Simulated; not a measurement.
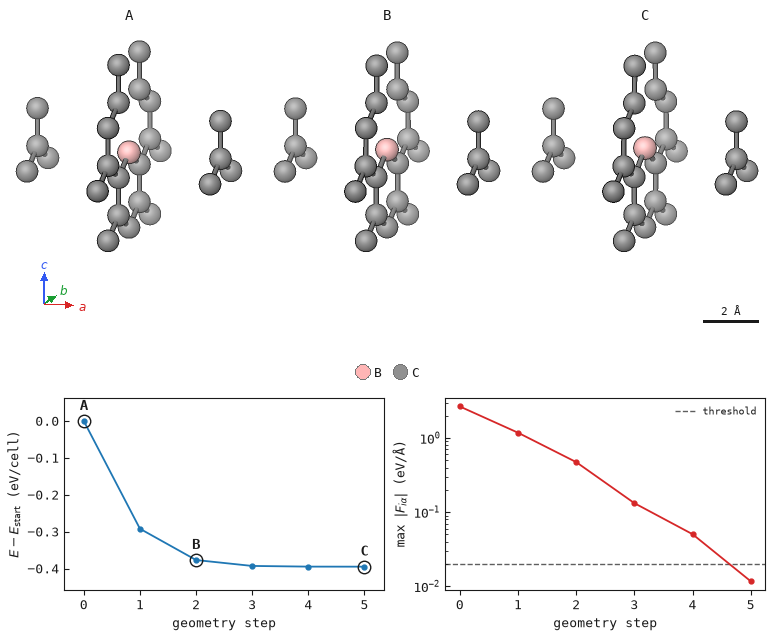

Frames of a relaxation of a defect cell of composition BC₃₀, marked on the history of the run. Style: ball-and-stick. Shown: the atoms within 4.2 Å of the atom that moves most (axes of the conventional cell (2 times the calculation's cell) (origin shifted)), slightly off an axis. Lengths and directions refer to the drawn axes.

Case: B on a C site beside a C vacancy, charge +0, atoms relaxed.

These are results of DFT PBE+D3(BJ), scalar-relativistic, plane waves, PAW, not measurements.

The input:
```yaml
crystal:
  lattice:
    - [0.0, 0.0, 7.1348525476]
    - [-4.9294762873, 4.2690516923, 3.5674262738]
    - [-4.9294762874, -4.2690516922, 3.5674262738]
  atoms:
    - { symbol: B, position: [0.375, 0.5416666667, 0.7083333333] }
    - { symbol: C, position: [0.875, 0.5416666667, 0.7083333333] }
    - { symbol: C, position: [0.25, 0.9166666667, 0.5833333333] }
    - { symbol: C, position: [0.75, 0.9166666667, 0.5833333333] }
    - { symbol: C, position: [0.125, 0.2916666667, 0.4583333333] }
    - { symbol: C, position: [0.625, 0.2916666667, 0.4583333333] }
    - { symbol: C, position: [0.0, 0.6666666667, 0.3333333333] }
    - { symbol: C, position: [0.5, 0.6666666667, 0.3333333333] }
    - { symbol: C, position: [0.375, 0.0416666667, 0.2083333333] }
    - { symbol: C, position: [0.875, 0.0416666667, 0.2083333333] }
    - { symbol: C, position: [0.25, 0.4166666667, 0.0833333333] }
    - { symbol: C, position: [0.75, 0.4166666667, 0.0833333333] }
    - { symbol: C, position: [0.125, 0.7916666667, 0.9583333333] }
    - { symbol: C, position: [0.625, 0.7916666667, 0.9583333333] }
    - { symbol: C, position: [1.0, 0.1666666667, 0.8333333333] }
    - { symbol: C, position: [0.5, 0.1666666667, 0.8333333333] }
    - { symbol: C, position: [0.5, 0.3333333333, 0.6666666667] }
    - { symbol: C, position: [0.0, 0.3333333333, 0.6666666667] }
    - { symbol: C, position: [0.875, 0.7083333333, 0.5416666667] }
    - { symbol: C, position: [0.25, 0.0833333333, 0.4166666667] }
    - { symbol: C, position: [0.75, 0.0833333333, 0.4166666667] }
    - { symbol: C, position: [0.125, 0.4583333333, 0.2916666667] }
    - { symbol: C, position: [0.625, 0.4583333333, 0.2916666667] }
    - { symbol: C, position: [0.5, 0.8333333333, 0.1666666667] }
    - { symbol: C, position: [0.0, 0.8333333333, 0.1666666667] }
    - { symbol: C, position: [0.375, 0.2083333333, 0.0416666667] }
    - { symbol: C, position: [0.875, 0.2083333333, 0.0416666667] }
    - { symbol: C, position: [0.25, 0.5833333333, 0.9166666667] }
    - { symbol: C, position: [0.75, 0.5833333333, 0.9166666667] }
    - { symbol: C, position: [0.125, 0.9583333333, 0.7916666667] }
    - { symbol: C, position: [0.625, 0.9583333333, 0.7916666667] }
basis:
  ecutwfc: 420
  xc_grid: 2
kpoints:
  mp_grid: { grid: [4, 4, 4], shift: [0.0, 0.0, 0.0] }
hamiltonian:
  xc: pbe
  dispersion: d3bj
scf:
  occupations: { method: gaussian, width: 0.1 }
output:
  forces: true
  stress: false
  eigenvalues: true
  write_density: true
  write_potential: true
  elf: true
  volumetric_format: npy
relax:
  adjacent_minimum: "off"
  f_tol: 0.02
  max_steps: 60
```

Command:
```bash
dft run input.yaml --threads 4 --pin off --max-ram 8192MiB --backend cpu --events-out ev --progress --plain --runs-dir out
```

### What happens along the run?

Over 5 geometry steps the energy falls by 0.395 eV per cell of the calculation. Largest force component: 2.7 eV/Å at the start, 0.012 eV/Å at the end. The largest move is that of B1, 0.16 Å along +c. By element the largest moves are B 0.16 Å, C 0.05 Å. The cell doesn't change. Among the contacts that change: B1–C17 1.423 → 1.510 Å, C13–C25 1.423 → 1.399 Å, C11–C22 1.423 → 1.432 Å, C2–C19 1.423 → 1.415 Å. Bond angles that change, for instance: C17–B1–C28 120.0° → 113.2°, C28–C13–C30 120.0° → 116.3°, B1–C17–C16 120.0° → 122.2°. The run took 2.1 min on 4 threads of Arm Neoverse V1 (shared host), peak memory 1.1 GiB. From step 0 to 2: B1 moves most (0.10 Å), energy −0.377 eV per cell of the calculation. From step 2 to 5: B1 moves most (0.06 Å), energy −18.0 meV per cell of the calculation.

Limits of the set-up: the periodic images lie only 7.1 Å apart, so the values are limited by the cell's size.
